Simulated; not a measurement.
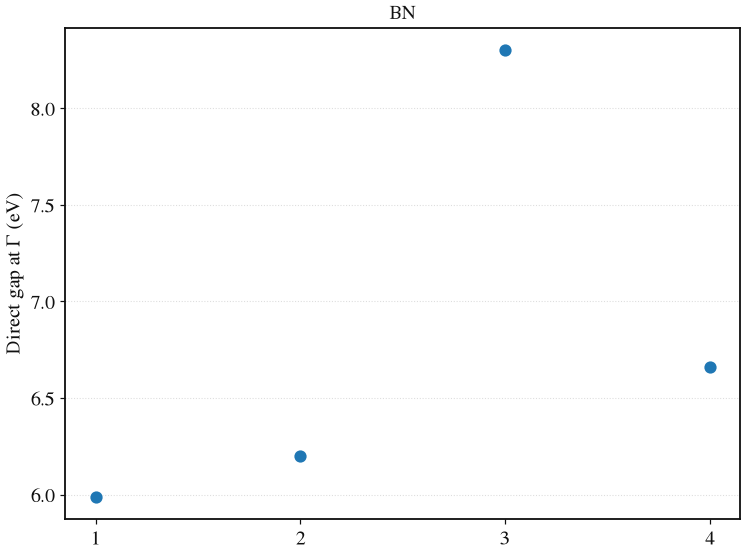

Direct gap at Γ, by several methods on one cell of BN, space group P1, 2 atoms in the cell, volume scaled by a factor 1.06; a = 2.56 Å, b = 2.56 Å, c = 3.34 Å, α = 101.11°, β = 101.11°, γ = 119.81°. All runs are without spin-orbit coupling and carry no moments. The cell is at −9 GPa in PBE. The smallest gap is indirect or lies off these points.

Which column is which method? They are PBEsol, PBE0, PBE and r2SCAN.

1 is PBEsol; 2 is PBE; 3 is PBE0; 4 is r2SCAN.

| method | program | Γ (eV) |
| --- | --- | --- |
| PBEsol | LAPW | 5.99 |
| PBE | LAPW | 6.20 |
| r2SCAN | LAPW | 6.66 |
| PBE0 | unnamed code | 8.30 |

Settings. PBEsol: all-electron LAPW, 13×13×9 k mesh, Fermi-Dirac smearing of 0.05 eV. PBE: all-electron LAPW, 13×13×9 k mesh, Fermi-Dirac smearing of 0.05 eV. r2SCAN: all-electron LAPW, 13×13×9 k mesh, Fermi-Dirac smearing of 0.05 eV. PBE0: built-in PAW, 6×6×4 k mesh, 420 eV cutoff, Fermi-Dirac smearing of 0.05 eV.

These are four of the 5 methods that were run on this cell. The runs come from different bases and meshes, which adds differences of its own. Forces of over 1 eV/Å show positions far from the minimum, so gaps and moduli don't describe the material at rest. The usual form of BN is layered hexagonal. LDA, GGA and most meta-GGA functionals understate gaps. PBE0: the k mesh is coarse, so the values aren't converged, least of all with exact exchange. PBE0: the PAW data sets were made with another functional. Over all k points computed the smallest gap is 2.74 eV in PBEsol, 2.86 eV in PBE, 3.30 eV in r2SCAN and 4.93 eV in PBE0, and a mesh with an odd division can miss a smaller one.

Wall time of the runs with 2 atoms in the input: PBE0 single point, 17 s on 2 threads; PBE single point, 2.6 min on one thread; PBEsol single point, 3.5 min on one thread; r2SCAN single point, 3.7 min on one thread. They ran on various Arm Neoverse and Intel Xeon processors. Launch command of the longest: `dft run input.yaml --threads 1 --pin off --max-ram 3072MiB --backend cpu --events-out ev --progress --plain --runs-dir out`. The times give a sense of scale, and aren't a controlled comparison. The hosts were shared with other jobs. The program was a development build.
